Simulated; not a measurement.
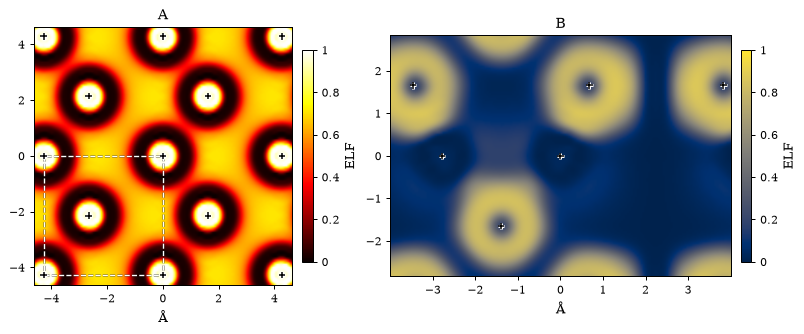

The electron localisation function of 2 systems, each on a plane through atoms (crosses mark nuclei in the plane).

All numbers below come from DFT PBE+D3(BJ), scalar-relativistic, plane waves, PAW.

System 1: Li, the (100) plane of the conventional cell. Space group Cmcm; changed on purpose from its base cell (mode 4 frozen in at -0.255 Å, equal normal strain along x, y and z +0.0250); not relaxed (largest force 0.4 eV/Å).

```cif
data_structure
_symmetry_space_group_name_H-M 'P 1'
_symmetry_Int_Tables_number 1
_cell_length_a 4.2816
_cell_length_b 4.2816
_cell_length_c 4.2816
_cell_angle_alpha 90.000
_cell_angle_beta 90.000
_cell_angle_gamma 90.000
_cell_volume 78.49
loop_
_atom_site_label
_atom_site_type_symbol
_atom_site_fract_x
_atom_site_fract_y
_atom_site_fract_z
_atom_site_occupancy
Li1 Li 0.00000 0.81105 0.25000 1
Li2 Li 0.50000 0.31105 0.25000 1
Li3 Li 0.00000 0.18895 0.75000 1
Li4 Li 0.50000 0.68895 0.75000 1
```

System 2: Al₂O₃, the (110) plane of the conventional cell. Space group P-6m2; a cell that goes back to a database of computed crystals (as listed there, or changed since), not necessarily the ambient phase.

```
CELL_PARAMETERS angstrom
2.86725 0.00000 0.00000
-1.43362 2.48311 0.00000
0.00000 0.00000 7.29577
ATOMIC_POSITIONS crystal
Al 0.00000 0.00000 0.19076
Al 0.00000 0.00000 0.80924
O 0.33333 0.66667 0.28412
O 0.66667 0.33333 0.00000
O 0.33333 0.66667 0.71588
```

**Match each panel to its system.**

Panel A is system 1, Li: the plane holds Li. Li–Li (2.68 Å): the ELF is about 0.40 at the midpoint. Panel B is system 2, Al₂O₃: the plane holds Al and O. Al–O (1.79 Å): the ELF peaks at about 0.85 in the valence shell of O, 0.7 Å from its nucleus, and is about 0.80 at the midpoint.

Wall times: PBE+D3(BJ) single point (2 atoms), 13 s on one thread of Arm Neoverse V1; PBE+D3(BJ) cell relaxation (5 atoms), 74 s on one thread of Arm Neoverse V2. Launch command: `dft run input.yaml --threads 1 --pin off --max-ram 2048MiB --backend cpu --events-out ev --progress --plain --runs-dir out`. This isn't a like-for-like benchmark. The hosts were shared, so the times are rough. The program was a development build.
